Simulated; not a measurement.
Ni$_{3}$Sn$_{4}$

Space group C2/m; the calculation finds a residual pressure of about −3 GPa at this fixed cell; spin-polarised.

Input file:

```
crystal:
  lattice:
    - [0.0, 4.06, 0.0]
    - [-1.3507765964, 0.0, 5.0411668874]
    - [6.107, -2.03, 0.0]
  atoms:
    - { symbol: Ni, position: [0.0, 0.0, 0.0], spin: 2.0 }
    - { symbol: Ni, position: [0.2147, 0.3369, 0.4294], spin: 2.0 }
    - { symbol: Ni, position: [0.7853, 0.6631, 0.5706], spin: 2.0 }
    - { symbol: Sn, position: [0.1718, 0.8123, 0.3436] }
    - { symbol: Sn, position: [0.8282, 0.1877, 0.6564] }
    - { symbol: Sn, position: [0.4286, 0.6864, 0.8572] }
    - { symbol: Sn, position: [0.5714, 0.3136, 0.1428] }
magnetization:
  spin_polarized: true
basis:
  ecutwfc: 500
  fft_grid_basis: typed
kpoints:
  mp_grid: { grid: [10, 8, 10] }
hamiltonian:
  xc: pbesol
  pseudopotentials: { kind: paw }
scf:
  occupations: { method: gaussian, width: 0.05 }
output:
  forces: true
  stress: true
  eigenvalues: true
  bader: true
  write_density: true
  volumetric_format: npy
  populations: true
  elf: true
```

Launched as:

```sh
dft run input.yaml --threads 2 --pin off --max-ram 4096MiB --backend cpu --events-out ev --progress --plain --runs-dir out
```

The picture shows the conventional cell (a = 12.21 Å, b = 4.06 Å, c = 5.22 Å, α = 90.00°, β = 105.00°, γ = 90.00°).

Computed with DFT PBEsol, scalar-relativistic, plane waves, PAW.

Q: What will a map of ρ − Σ ρ(atoms) show?

A: Ni–Sn (2.54 Å): Δρ is +0.06 e/Å³ at the midpoint.
- Ni–Ni (2.65 Å): Δρ is +0.013 e/Å³ at the midpoint.
- Sn–Sn (2.93 Å): Δρ is +0.07 e/Å³ at the midpoint.
- Over the whole cell, outside the masked cores, the largest gain, 0.07 e/Å³, lies 1.5 Å from a tin nucleus, and the largest loss lies at the edge of the masked core of Sn.
- The rearranged charge, half the integral of |Δρ|, is about 0.18 e an atom.
- Bader charges: Ni −0.41 and Sn +0.30 e. Among metals such charges hang on how the charge between the atoms is shared out.

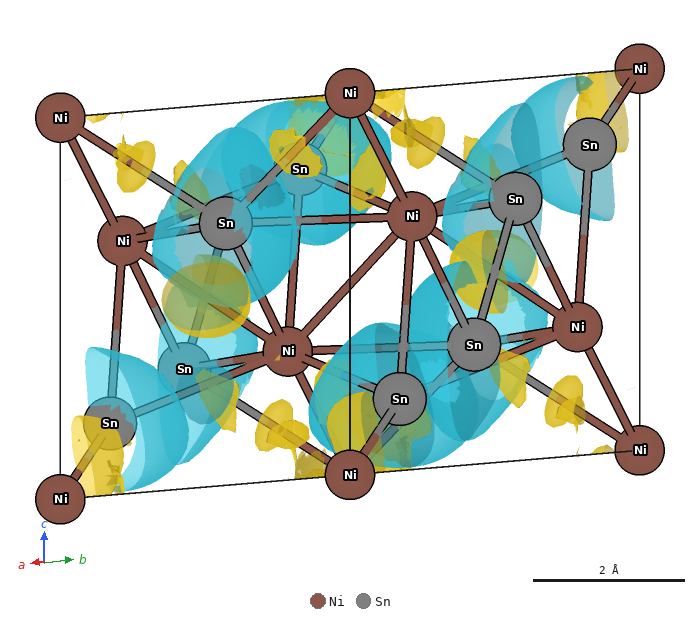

Computed deformation density: yellow surfaces at +0.03 and cyan ones at −0.03 e/Å³, in the conventional cell seen along [110] (the regions close to the nuclei are left out).

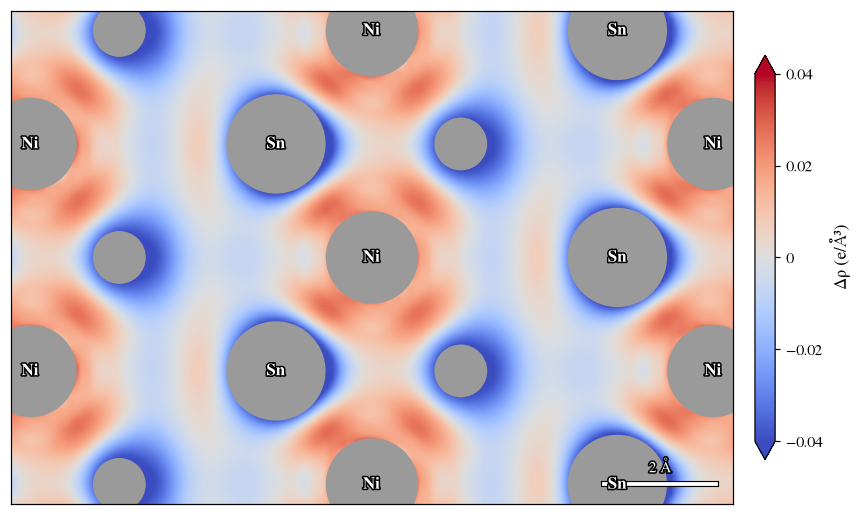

Computed deformation density: a map on the (001) plane of the conventional cell, with grey discs over the atomic cores.

Cores are masked to 0.8 Å (Ni) and 0.9 Å (Sn).

In a PAW calculation such maps are meaningful between the atoms, not at the nuclei.

Run time: the run behind this (7 atoms in its input) took 11 min (wall time) on 2 threads of Arm Neoverse N1, with a peak memory of 2.9 GiB. The host was shared, so the time is rough. The program was a development build.
